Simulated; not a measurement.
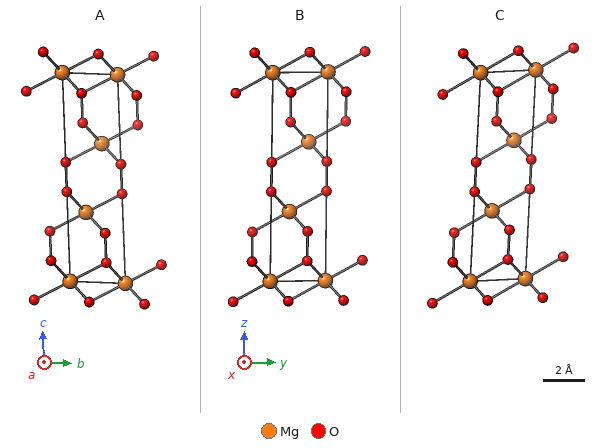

Frames of a one-coordinate scan of a crystal of MgO$_{2}$ (R-3m). x, y and z are the Cartesian axes of the input. The picture is a ball-and-stick view of the conventional cell (3 times the calculation's cell), repeated 1 × 1 × 1 with one cell outlined, seen along the a axis. Lengths and directions refer to the drawn axes.

Method: DFT PBEsol, scalar-relativistic, plane waves, PAW. Set-up: plane-wave cutoff 420 eV; k-point mesh 12 × 12 × 12; occupations gaussian; smearing width 0.05 eV; no spin polarisation. Energies (free energies at the smearing named) are counted from the relaxed crystal.

Which coordinate changes from frame to frame?

Answer. The cell is strained in shear in the yz plane, with the atoms kept at their fractional coordinates. In the frames the strain is −0.075 (A), 0.025 (B), 0.10 (C). Their energies are 13.1 meV/atom, 1.4 meV/atom, 22.4 meV/atom.

Timing: 9 of the runs behind this (PBEsol single point; inputs of 3 atoms) needed 2.8 to 9 s of wall time each (median 6.7 s), on one thread of Intel Xeon Platinum 8488C (Sapphire Rapids). The hosts were shared, so the times are rough. The program was a development build.
